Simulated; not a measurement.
# Run report: ZnCdTe$_{2}$, geometry relaxation

System: ZnCdTe$_{2}$ (P3m1, 4 atoms in the cell).
Method: DFT PBE, scalar-relativistic, plane waves, PAW, no spin polarisation.

The structure was made by a generator, so it may or may not be a known phase. Figures and captions count atoms from 1; the log counts them from 0 in places.

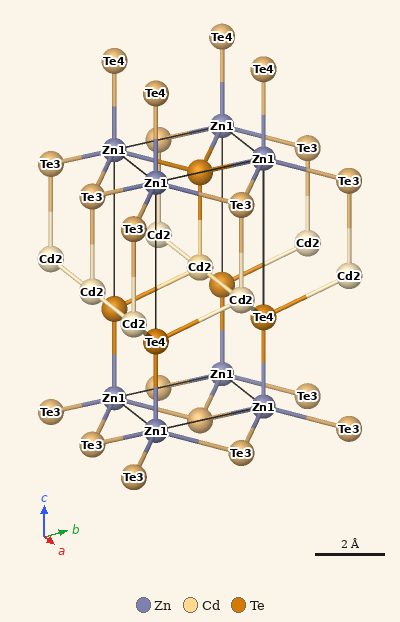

**Figure 1.** The structure as given in the input (ball-and-stick view of the cell of the calculation, seen slightly off an axis; neighbours outside the cell are drawn fainter; atoms are numbered from 1 in the order of the input).

## Input
```yaml
crystal:
  lattice:
    - [4.5089864317, 0.0, 0.0]
    - [-2.2544932158, 3.9048967952, 0.0]
    - [0.0, 0.0, 7.4502075645]
  atoms:
    - { symbol: Zn, position: [0.0, 0.0, 0.9988128749] }
    - { symbol: Cd, position: [0.3333333333, 0.6666666667, 0.5047976254] }
    - { symbol: Te, position: [0.3333333333, 0.6666666667, 0.8878441996] }
    - { symbol: Te, position: [0.0, 0.0, 0.3585453001] }
basis:
  ecutwfc: 420
kpoints:
  mp_grid: { grid: [6, 6, 4] }
hamiltonian:
  xc: pbe
scf:
  occupations: { method: gaussian, width: 0.02 }
output:
  forces: true
  stress: true
  eigenvalues: true
  write_density: true
  write_potential: true
  elf: true
  volumetric_format: npy
relax:
  adjacent_minimum: "off"
  f_tol: 0.01
  max_steps: 80
  cell: { stress_tol: 0.05 }
```

Command:
```bash
dft run input.yaml --threads 1 --pin off --max-ram 2560MiB --backend cpu --events-out ev --progress --plain --runs-dir out
```

## Log
```
Engine: dft, x86_64-unknown-linux-gnu
Pseudopotentials: kind: paw
Pseudopotential: Zn, paw, valence charge 12, recommended cutoff 420 eV (normal), Zn.paw
Pseudopotential: Cd, paw, valence charge 20, recommended cutoff 420 eV (normal), Cd.paw
Pseudopotential: Te, paw, valence charge 16, recommended cutoff 420 eV (normal), Te.paw
Functional definition: PBE
  parameter kappa = 0.804
  parameter beta = 0.06672455060314922
  exchange = pbe_x(kappa = kappa, mu = beta*pi^2/3)
  correlation = pbe_c(beta = beta)
Crystal: 4 atoms, lattice volume = 131.177 Å³
Basis set: ecut = 420 eV, 2563 PW (Γ), exchange–correlation on 64×64×100 points (8 copies of the dense FFT grid, shifted against one another)
Bands: 39, of which v1, the nominal top of the filled ones, is band 32 counted from 1 (31 counted from 0)
Symmetry: 6 space group operations
Space group: P3m1 (ITA 156), of the structure as read, at distance tolerance 5.1e-5 Å
k-points: 24 of 144 (time reversal used)
Non-local potential: Zn, projectors of the file, l = 0: 2, l = 1: 2, l = 2: 3, l = 3: 1
Non-local potential: Cd, projectors of the file, l = 0: 3, l = 1: 2, l = 2: 2, l = 3: 1
Non-local potential: Te, projectors of the file, l = 0: 2, l = 1: 2, l = 2: 2, l = 3: 2
PAW form: soft (Blöchl's): semilocal exchange-correlation on the pseudo side does not see the compensation charge
PAW one-centre angular grid: Zn, 590 points (default); XC on 64 Gauss nodes
PAW one-centre angular grid: Cd, 590 points (default); XC on 64 Gauss nodes
PAW one-centre angular grid: Te, 590 points (default); XC on 64 Gauss nodes
Initial density: superposition of atomic densities (neutral atoms: chi_scale 0, normalization atom), corrected by the library's trained network
Initial wavefunctions: pseudopotential atomic-orbital guess
Functional: x = pbe(κ = 0.804, μ = 0.2195149727645171), c = pbe(β = 0.06672455060314922)
SCF iter   1: F=—  HF=-25535.163107 eV  |F-HF|=—  |Δ(HF+E_count)|=         —  Δρ=1.19e-3  dr2=4.73e-3  ethr=1.77e-3  ⟨swp⟩=7.6  Hψ=3953  notcnv=0  defer=1
preconditioner: auto → Resta (q_TF=auto, 2.421 Å⁻¹)  ε∞=4.3  [insulator: Δε(μ)=0.615 eV  Ē_g=10.634 eV  σ=0.020 eV  W_gap=1.00  n_scr=34 (ndim 8)  ℏωp=19.5 eV  f_vac=0.161  D(μ)=0.00/eV (n_scr^D=0)  ε∞_Penn≈4.3]
SCF iter   2: F=—  HF=-25535.162569 eV  |F-HF|=—  |Δ(HF+E_count)|=   5.37e-4  Δρ=7.70e-4  dr2=1.65e-3  ethr=7.39e-6  ⟨swp⟩=2.3  Hψ=1698  notcnv=0  defer=43
SCF iter   3: F=—  HF=-25535.162507 eV  |F-HF|=—  |Δ(HF+E_count)|=   6.29e-5  Δρ=4.67e-4  dr2=1.84e-4  ethr=2.58e-6  ⟨swp⟩=2.0  Hψ=1450  notcnv=0  defer=43
SCF iter   4: F=—  HF=-25535.162461 eV  |F-HF|=—  |Δ(HF+E_count)|=   4.59e-5  Δρ=1.59e-4  dr2=5.45e-5  ethr=2.88e-7  ⟨swp⟩=2.0  Hψ=1268  notcnv=0  defer=43
SCF iter   5: F=—  HF=-25535.162461 eV  |F-HF|=—  |Δ(HF+E_count)|=   8.28e-8  Δρ=1.02e-4  dr2=1.80e-5  ethr=8.51e-8  ⟨swp⟩=2.0  Hψ=1137  notcnv=0  defer=43
SCF iter   6: F=—  HF=-25535.162474 eV  |F-HF|=—  |Δ(HF+E_count)|=   1.39e-5  Δρ=4.42e-5  dr2=3.21e-6  ethr=2.82e-8  ⟨swp⟩=2.0  Hψ=1313  notcnv=0  defer=43
SCF iter   7: F=—  HF=-25535.162478 eV  |F-HF|=—  |Δ(HF+E_count)|=   3.13e-6  Δρ=1.05e-5  dr2=2.28e-7  ethr=5.02e-9  ⟨swp⟩=2.0  Hψ=1637  notcnv=0  defer=43
SCF iter   8: F=-25535.162478 eV  HF=-25535.162478 eV  |F-HF|=4.78e-8  |Δ(HF+E_count)|=   5.06e-7  Δρ=4.38e-6  dr2=3.34e-8  ethr=1.56e-10  ⟨swp⟩=14.6  Hψ=7023  notcnv=0
SCF 1 converged in 8 iterations: F = -25535.162478 eV  dr2 = 3.34e-8
  greatest PAW one-centre occupation: 1.000 electrons in one spin orbital (limit 2), on the Cd atom at site 1 (counted from 0), in its partial waves of l = 0
relax step   1: F+E_penalty+E_count = -25535.16247816 eV  Δ(F+E_penalty+E_count) = +0.000e0 eV  max|allowed force component| = 3.538e-3 eV/Å  Δτ_max = 0.0000 Å  P = +0.038 GPa  Ω = 131.177 Å³  (8 SCF iters, dr2 threshold 1.00e-7 eV, accepted)
Initial density: handed on by an earlier stage of this run
Initial wavefunctions: pseudopotential atomic-orbital guess (no wavefunctions were taken with the density)
iter 1 solved again at ethr=3.50e-7 eV; its pass at ethr=3.10e-3 eV (dr2=2.24e-4 eV) is discarded
SCF iter   1: F=—  HF=-25535.162477 eV  |F-HF|=—  |Δ(HF+E_count)|=         —  Δρ=4.38e-6  dr2=3.23e-8  ethr=3.50e-7  ⟨swp⟩=3.6  Hψ=6493  notcnv=0
eigensolver tolerance schedule: the retry pair's looser diagonalisation over-reported the residual by 6926.32 of it (diagonalisation noise at 3.57 of the residual, at the tolerance the schedule requests for it); recorded, not acted on — ethr = c·dr2/N_el stays at c = 1.0e-1
preconditioner: auto → Resta (q_TF=auto, 2.421 Å⁻¹)  ε∞=4.4  [insulator: Δε(μ)=0.629 eV  Ē_g=10.625 eV  σ=0.020 eV  W_gap=1.00  n_scr=34 (ndim 8)  ℏωp=19.5 eV  f_vac=0.158  D(μ)=0.00/eV (n_scr^D=0)  ε∞_Penn≈4.4]
SCF iter   2: F=—  HF=-25535.162478 eV  |F-HF|=—  |Δ(HF+E_count)|=   8.73e-7  Δρ=2.70e-6  dr2=1.30e-8  ethr=5.05e-11  ⟨swp⟩=3.0  Hψ=2121  notcnv=0
SCF iter   3: F=—  HF=-25535.162478 eV  |F-HF|=—  |Δ(HF+E_count)|=   3.10e-8  Δρ=1.55e-6  dr2=3.63e-9  ethr=2.04e-11  ⟨swp⟩=2.0  Hψ=1326  notcnv=0
SCF iter   4: F=—  HF=-25535.162478 eV  |F-HF|=—  |Δ(HF+E_count)|=   6.80e-9  Δρ=9.29e-7  dr2=1.30e-9  ethr=5.67e-12  ⟨swp⟩=2.0  Hψ=1330  notcnv=0
SCF iter   5: F=—  HF=-25535.162478 eV  |F-HF|=—  |Δ(HF+E_count)|=   1.63e-9  Δρ=3.83e-7  dr2=2.76e-10  ethr=2.04e-12  ⟨swp⟩=2.0  Hψ=1291  notcnv=0
SCF iter   6: F=-25535.162478 eV  HF=-25535.162478 eV  |F-HF|=3.64e-12  |Δ(HF+E_count)|=  4.80e-10  Δρ=1.23e-7  dr2=2.39e-11  ethr=1.00e-12  ⟨swp⟩=5.2  Hψ=4793  notcnv=0
SCF 2 converged in 6 iterations: F = -25535.162478 eV  dr2 = 2.39e-11
relax step   2: F+E_penalty+E_count = -25535.16247818 eV  Δ(F+E_penalty+E_count) = -1.910e-8 eV  max|allowed force component| = 3.551e-3 eV/Å  Δτ_max = 0.0000 Å  P = +0.038 GPa  Ω = 131.177 Å³  stress off target by 4.33e-2 GPa  SCF on the basis re-selected at this cell (its energy is not comparable with the rows above)  (6 SCF iters)
```

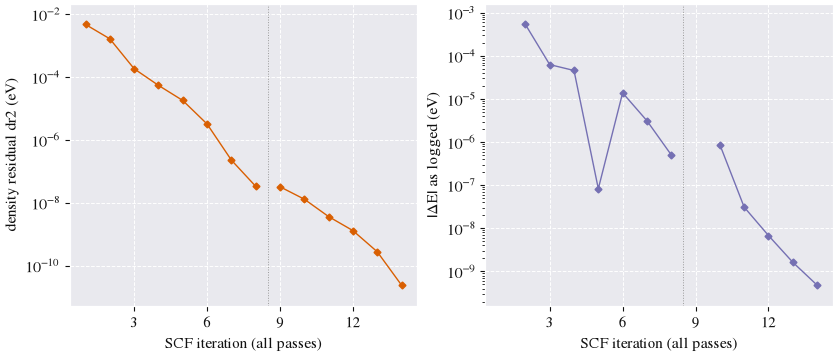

**Figure 2.** Convergence of the self-consistent field: density residual dr2 and size of the energy change against the SCF iteration. The dotted lines part the SCF passes of the relaxation: geometry steps, rejected trials and re-solves on a re-selected basis. The passes take 8 and 6 iterations.

```
basis re-selected at this cell: Δ(F+E_penalty+E_count) = -1.910e-8 eV, ΔP = +0.000 GPa vs the last step (what re-selecting the basis moved, of the pressure what is left beyond the Pulay correction that the steps carried, after the strain that the cell walked since its last selection, with what the two solves' SCF thresholds leave and, on support functions, any second-order correction that the steps lacked; it is no measure of the basis error at this ecutwfc). This SCF's stress stands 4.33e-2 GPa from its target on what of the cell is left free (relax.cell.stress_tol is 5.00e-2 GPa) and its largest allowed force component is 3.55e-3 eV/Å (relax.f_tol is 1.00e-2 eV/Å): within both
SCF converged after 6 iterations
Free energy (F): -25535.162478 eV
Harris-Foulkes:  -25535.162478 eV  (|F-HF|=3.64e-12)
Internal energy: -25535.162478 eV  (E = F + TS)
E sigma→0 (E₀):  -25535.162478 eV
Fermi energy:    6.989405 eV
--- Per-component energies (eV) ---
  E_band       = -1094.733748
  E_kinetic    = 995.421002
  E_local      = -8985.550597  (includes V_loc(G=0)·N_el)
  E_nonlocal   = 27.416509
  E_hartree    = 4523.703345
  E_xc         = -561.158702
  E_vxc        = -480.051164  (∫ρ·V_xc dr)
  E_paw        = -15237.166363  (= ΣΔE_a)
  E_vpaw       = -1699.375301  (= ΣTr[D̂ρ^β])
  E_aug_tail   = -0.000751  (compensation charges beyond the density's cutoff)
  E_ewald      = -6297.826922
  E_smearing   = -0.000000  (= −TS)
  E_closure    = 0.000000  (closes the sum)
  Σ components = -25535.162478   (vs F -25535.162478, Δ=0.00e0)
--- Forces (eV/Å), atoms counted from 1 ---
  atom   1  Zn    -0.00000000     0.00000000     0.00136888
  atom   2  Cd    -0.00000000     0.00000000     0.00238900
  atom   3  Te     0.00000000    -0.00000000    -0.00020667
  atom   4  Te     0.00000000    -0.00000000    -0.00355088
  max |Σ_I F_I| component: 3.24e-7 eV/Å
--- Stress (GPa, compression-positive) ---
        0.034927       0.000000      -0.000000
       -0.000000       0.034927       0.000000
        0.000000       0.000000       0.043336
  P = ⅓ Tr σ = 0.0377 GPa (0.377 kbar)
--- Band table (eV; the first three rows and the last of 24) ---
  k-point 0: bands = ["-95.4265", "-56.4895", "-56.4895", "-56.4876", "-29.5267", "-29.5267", "-29.5243", "-29.5195", "-29.5195", "-29.3190", "-29.3100", "-29.3100", "-29.2931", "-29.2931", "-4.5979", "-4.0025", "-1.5279", "-1.5279", "-1.3309", "-1.3261", "-1.3261", "-0.0886", "-0.0886", "0.0628", "0.0628", "0.0667", "2.0648", "5.7765", "5.7765", "6.4641", "6.6748", "6.6748", "7.3036", "8.3229", "11.0456", "11.0456", "11.2795", "12.4014", "12.4014"]
  k-point 1: bands = ["-95.4265", "-56.4895", "-56.4895", "-56.4876", "-29.5267", "-29.5267", "-29.5243", "-29.5195", "-29.5195", "-29.3190", "-29.3100", "-29.3100", "-29.2931", "-29.2931", "-4.5332", "-4.0759", "-1.5280", "-1.5280", "-1.3809", "-1.3264", "-1.3264", "-0.0887", "-0.0887", "0.0043", "0.0627", "0.0627", "2.5619", "5.2431", "5.8611", "5.8611", "6.5599", "6.5599", "7.9894", "8.7399", "11.0798", "11.1552", "11.1552", "12.1498", "12.1498"]
  k-point 2: bands = ["-95.4265", "-56.4895", "-56.4895", "-56.4875", "-29.5267", "-29.5267", "-29.5243", "-29.5194", "-29.5194", "-29.3190", "-29.3100", "-29.3100", "-29.2931", "-29.2931", "-4.4345", "-4.1836", "-1.5281", "-1.5281", "-1.4280", "-1.3267", "-1.3267", "-0.0887", "-0.0887", "-0.0421", "0.0627", "0.0627", "3.6417", "3.8588", "5.9857", "5.9857", "6.4058", "6.4058", "8.1917", "9.0906", "11.3363", "11.3363", "11.4531", "11.8467", "11.8467"]
  k-point 23: bands = ["-95.4265", "-56.4895", "-56.4895", "-56.4875", "-29.5265", "-29.5263", "-29.5239", "-29.5195", "-29.5195", "-29.3186", "-29.3102", "-29.3101", "-29.2927", "-29.2927", "-3.9218", "-3.8606", "-1.4739", "-1.3505", "-1.3464", "-1.3325", "-0.9752", "-0.0312", "0.0322", "0.0444", "0.0555", "0.2183", "2.0319", "2.4782", "3.9390", "4.3083", "5.3756", "5.5040", "9.3149", "9.4534", "11.4743", "11.8290", "12.0012", "12.7189", "13.6309"]
--- Relaxed structure (1 steps of the walk, 1 accepted, 1 SCFs on fresh bases) ---
  F+E_penalty+E_count = -25535.16247818 eV   max|allowed force component| = 3.551e-3 eV/Å   (the final SCF, on the basis selected at the relaxed cell)
  cell:  # Å, volume = 131.1767 Å³
    - [4.508986431716427, -2.8867585087643432e-11, 0.0]
    - [-2.2544932158332136, 3.904896795200208, 0.0]
    - [0.0, 0.0, 7.4502075645]
  atoms:
    - { symbol: Zn, position: [-1.5407439555097887e-33, -2.7755575615628914e-17, 0.9988128749] }
    - { symbol: Cd, position: [0.3333333333333333, 0.6666666666666665, 0.5047976254] }
    - { symbol: Te, position: [0.3333333333333333, 0.6666666666666665, 0.8878441996000002] }
    - { symbol: Te, position: [-1.5407439555097887e-33, -2.7755575615628914e-17, 0.3585453001] }
```

## Trajectory as extended XYZ (Å, eV, eV/Å), 2 frames, from step=1 to step=2
```
4
Lattice="4.5090 0.0000 0.0000 -2.2545 3.9049 0.0000 0.0000 0.0000 7.4502" Properties=species:S:1:pos:R:3:forces:R:3 step=1 energy=-25535.16248 pressure_GPa=0.04
Zn    0.0000    0.0000    7.4414    0.0000   0.0000   0.0014
Cd    0.0000    2.6033    3.7608    0.0000   0.0000   0.0024
Te    0.0000    2.6033    6.6146    0.0000   0.0000  -0.0002
Te    0.0000    0.0000    2.6712    0.0000   0.0000  -0.0035
4
Lattice="4.5090 0.0000 0.0000 -2.2545 3.9049 0.0000 0.0000 0.0000 7.4502" Properties=species:S:1:pos:R:3:forces:R:3 step=2 energy=-25535.16248 pressure_GPa=0.04
Zn    0.0000    0.0000    7.4414    0.0000   0.0000   0.0014
Cd    0.0000    2.6033    3.7608    0.0000   0.0000   0.0024
Te    0.0000    2.6033    6.6146    0.0000   0.0000  -0.0002
Te    0.0000    0.0000    2.6712    0.0000   0.0000  -0.0036
```

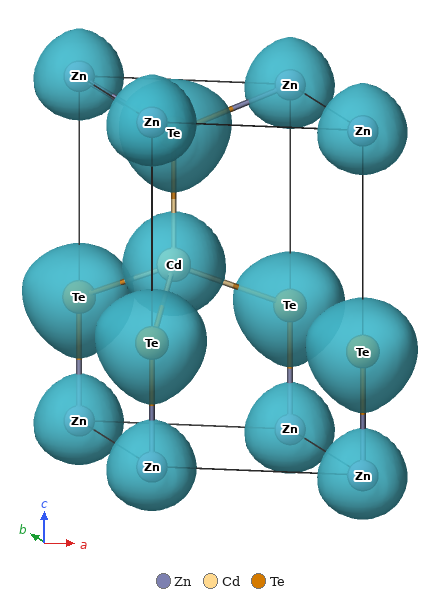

**Figure 3.** Isosurface of the valence charge density (pseudo) at 0.4 e/Å³ (cyan), seen slightly off an axis. Sticks mark near contacts. The outline is the cell set on symmetry axes. At this value the density breaks into separate islands; it holds about 80 % of the electrons treated as valence (semicore included). It is pinched off along the Zn–Te (2.68 Å), Cd–Te (2.82 Å) and Zn–Te (2.73 Å) contacts. On the grid the lowest density along these lines, outside the cores, is 0.34 e/Å³ (Zn–Te, 2.68 Å), 0.33 e/Å³ (Cd–Te, 2.82 Å) and 0.32 e/Å³ (Zn–Te, 2.73 Å). In a PAW calculation such maps are meaningful between the atoms, not at the nuclei.

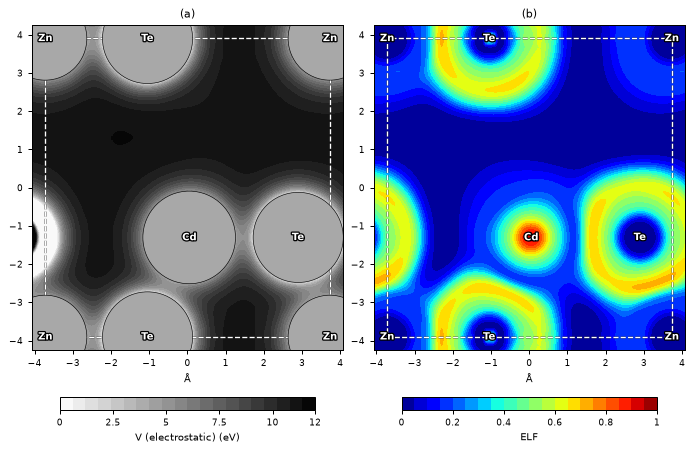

**Figure 4.** (a) electrostatic potential energy of an electron; (b) ELF on the (110) plane of the conventional cell. Grey discs, where drawn, cover atomic cores. Zn–Te (2.68 Å): the ELF is about 0.65 at the midpoint. Cd–Te (2.82 Å): the ELF is about 0.50 at the midpoint. Zn–Te (2.73 Å): the ELF is about 0.65 at the midpoint. The strong features right at Cd lie inside the PAW spheres (semicore, d or f shells) and say nothing about bonding. Outside the cores the potential energy rises away from the atoms and is highest about 2.7 Å from the nearest atoms; outside the discs it spans about 10 eV, and its zero is arbitrary.

## Key numbers

```json
{"quantity": "outcome", "value": "converged"}
{"quantity": "space group (tolerance 0.01 Å)", "value": "P3m1 (156)"}
{"quantity": "electrons treated", "value": "64"}
{"quantity": "free energy", "value": "−25535.1625 eV"}
{"quantity": "Fermi energy", "value": "6.989 eV"}
{"quantity": "gap on the k-point mesh", "value": "0.63 eV"}
{"quantity": "pressure", "value": "0.04 GPa"}
{"quantity": "final volume", "value": "131.18 Å³"}
{"quantity": "largest force (length of the vector) at the end", "value": "0.004 eV/Å"}
{"quantity": "final cell", "value": "a = 4.509 Å, b = 4.509 Å, c = 7.450 Å, α = 90.00°, β = 90.00°, γ = 120.00°"}
{"quantity": "hardware", "value": "1 thread of Intel Xeon @ 2.70GHz, 189 GiB of memory available, shared host"}
{"quantity": "wall time", "value": "39 s"}
{"quantity": "peak memory", "value": "0.46 GiB"}
```
